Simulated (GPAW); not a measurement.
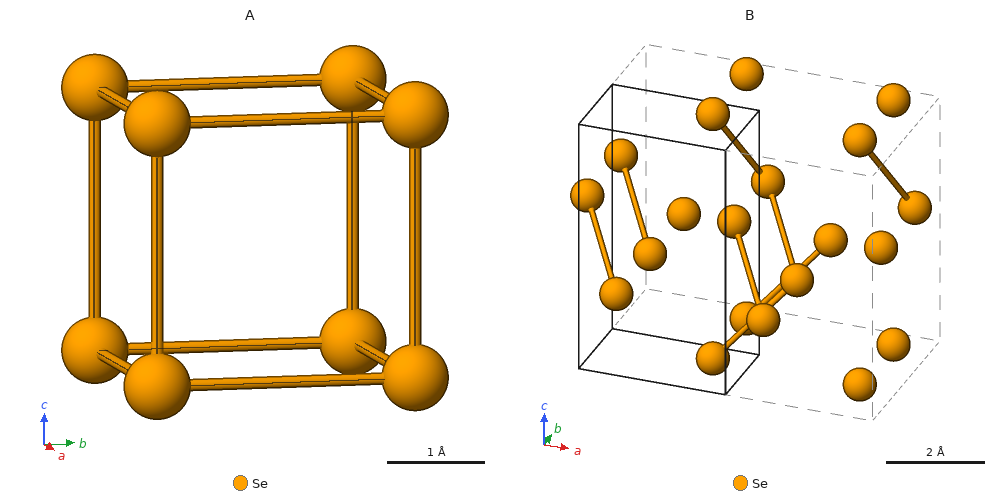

Two structures of Se, each relaxed (cell and atoms) at zero pressure; conventional cells in solid outline, small ones repeated, each panel with its own scale. Alike in all runs: GPAW 26.7.0; functional LDA; potentials the program's PAW data sets (release 1.2.1) made for this functional; cutoff 600 eV; occupations fermi-dirac, width 0.05 eV; no spin polarisation; no spin-orbit coupling. The k meshes have like spacings.

Name the structure in each panel.

A: simple cubic (α-Po type), Pm-3m; B: 3 atoms a cell on a primitive hexagonal lattice, P3₁21.

Which of these is lowest in energy, and how far above it do the others lie?

B, then A (+129 meV/atom), static energies at zero smearing.

Could pressure favour another of these structures?

A is denser (21.1 against 22.9 Å³/atom), so pressure favours it. Setting PΔV equal to ΔE at fixed volumes gives a first estimate of 11 GPa for the crossing; compression of both forms, other phases and heat would move it.

Collect the results in a table.

| panel | space group | E − E(lowest) (meV/atom) | volume (Å³/atom) | gap (eV) |
| --- | --- | --- | --- | --- |
| B | P3₁21 | 0 | 22.9 | 0.81 |
| A | Pm-3m | 129 | 21.1 | metal |

The starts are database entries or structure types tried for this composition, and the most stable form need not be among them. Gaps are the least found on the k-mesh, which misses some points of high symmetry; where the band edges lie there, the true gap is smaller, at times by an eV.

Caveat: later steps reuse the first step's grids; semilocal functionals give gaps below the measured ones.

Run times: of two timed runs behind this (LDA cell relaxation), the shorter took 6.8 s of wall time and the longer 11 min, on one thread of Arm Neoverse V1 or Arm Neoverse V2. The hosts were shared with other jobs, which can slow a run.
